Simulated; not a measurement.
System: EuAl2Si2.

Input file:

```
crystal:
  lattice:
    - [4.2453939574, 0.0, 0.0]
    - [-2.1226969787, 3.6766190162, 0.0]
    - [0.0, 0.0, 7.1181571781]
  atoms:
    - { symbol: Eu, position: [0.0, 0.0, 0.0], spin: 7.35 }
    - { symbol: Al, position: [0.3333333333, 0.6666666667, 0.6333414616] }
    - { symbol: Al, position: [0.6666666667, 0.3333333333, 0.3666585384] }
    - { symbol: Si, position: [0.3333333333, 0.6666666667, 0.2665696493] }
    - { symbol: Si, position: [0.6666666667, 0.3333333333, 0.7334303507] }
basis:
  ecutwfc: 420
  ecutrho_ratio: 4
kpoints:
  mp_grid: { grid: [8, 8, 4] }
hamiltonian:
  xc: pbe
scf:
  occupations: { method: gaussian, width: 0.05 }
output:
  forces: true
  stress: true
  eigenvalues: true
  populations: true
  write_density: true
  write_potential: true
  elf: true
  volumetric_format: npy
magnetization:
  spin_polarized: true
relax:
  f_tol: 0.01
  max_steps: 40
  cell: { stress_tol: 0.1, fix: [volume] }
```

Launched as:

```sh
dft run input.yaml --threads 4 --pin off --max-ram 7168MiB --backend cpu --events-out ev --progress --plain --runs-dir out
```

Below, planes, directions and counts refer to the conventional cell (a = 4.24 Å, b = 4.24 Å, c = 7.13 Å, α = 90.00°, β = 90.00°, γ = 120.00°).

The fields are those of the run's last geometry, not of the input's.

Space group P-3m1; started from the EuAl2Si2 prototype; changed on purpose from its base cell (volume × 1.040); computed pressure about −2 GPa in this cell; no Hubbard U on the f states and no spin–orbit coupling; spin-polarised.

All numbers below come from an electronic-structure code, DFT PBE, scalar-relativistic, plane waves, PAW.

Question: What can the converged valence pseudo-density, electron localisation function and spin density tell about the bonding?

Answer: Eu–Si (3.11 Å): ρ is about 0.17 e/Å³ halfway; the ELF peaks at about 0.80 in the valence shell of Si, 1.0 Å from its nucleus, and drops to about 0.15 between the two atoms.
The largest spin moments sit on Eu: +6.7 μB in one cell of 5 atoms: parallel main moments, as the calculation's own cell holds one site of this kind. The cell of the calculation (5 atoms) carries 6.9 μB of net spin moment.

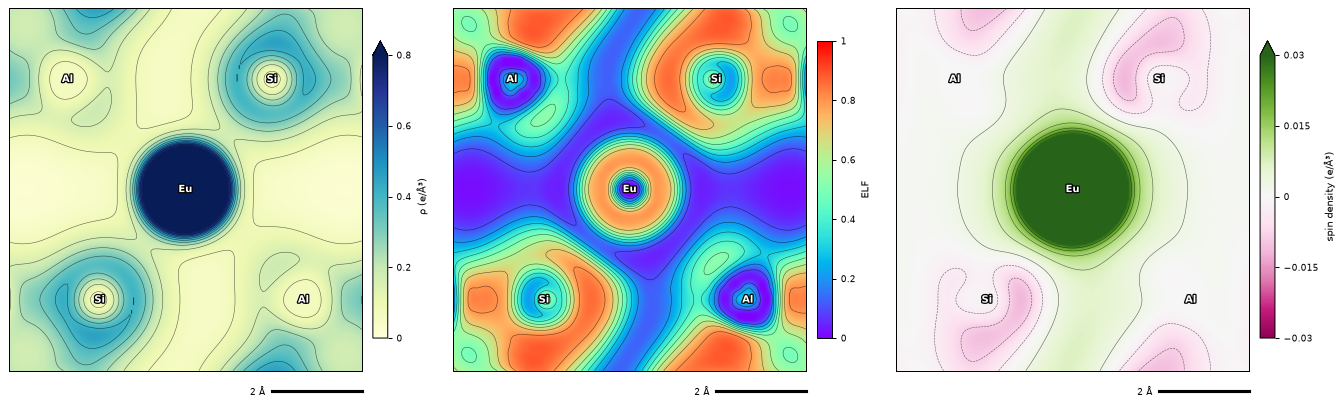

Computed valence pseudo-density, electron localisation function and spin density on the (110) plane of the conventional cell, in this order. 

The density is the valence pseudo-density of a PAW calculation; it isn't the true density close to the nuclei.

Time and hardware: the PBE fixed-volume relaxation behind this (5 atoms in its input) needed 15 s on 4 threads of Arm Neoverse V2, with a peak memory of 0.55 GiB. The host was shared, so the time is rough. The program was a development build.
